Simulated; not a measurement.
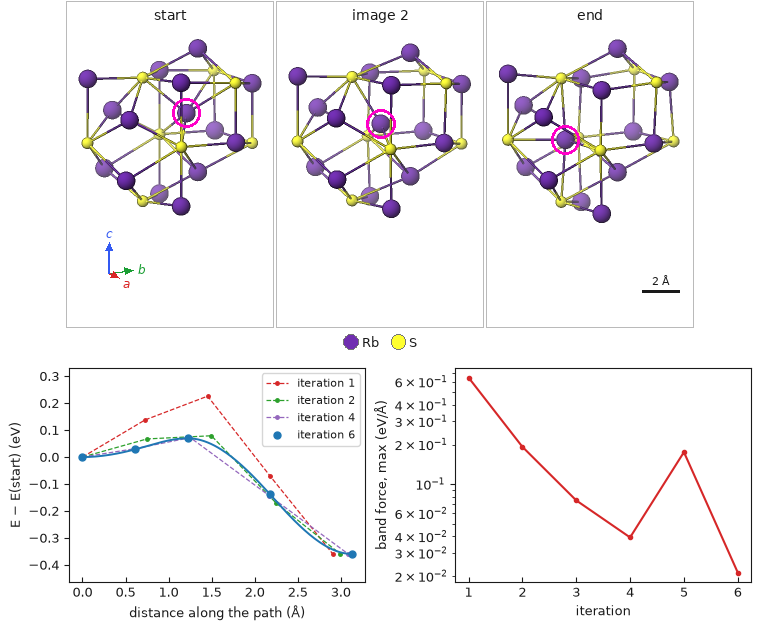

NEB run on a defect cell of composition Rb15S8 with a Rb vacancy (23 atoms in the cell). Images are numbered from 0 (start) to 4 (end). The plot follows the band through its iterations. The picture is a ball-and-stick view of the atoms within 5.6 Å of the middle of the path, seen slightly off an axis. The moving atom is ringed, with any periodic copies. Bonds to atoms that aren't drawn are left out.

These are results of DFT, PAW plane waves, PBE, not measurements. Run with plane-wave cutoff 420 eV; k-point mesh 2 × 2 × 2; Gaussian smearing 0.1 eV; 3 movable images; climbing image; force threshold 0.05 eV/Å; iteration limit 40.

Q: How did the profile develop, and is the result final?

A: The run is converged, with reservations. The band converged in 6 iterations. The largest component of the band force went from 0.65 to 0.021 eV/Å. The climbing image converged on the top of the path. Its curvatures weren't checked. The first iteration put the highest image at 0.23 eV. Forward barrier 0.07 eV, backward barrier 0.43 eV, with image 2 at the top; the reaction energy is −0.36 eV.

Limits of the set-up: the cell has an odd number of electrons but was run without spin polarisation; the k-point mesh may be coarse for a cell with partly filled bands; the periodic images lie only 6.9 Å apart, so the values are limited by the cell's size.

Cost: 7.1 min on 4 threads of Arm Neoverse V1, on a shared host, peak memory 3.1 GiB.
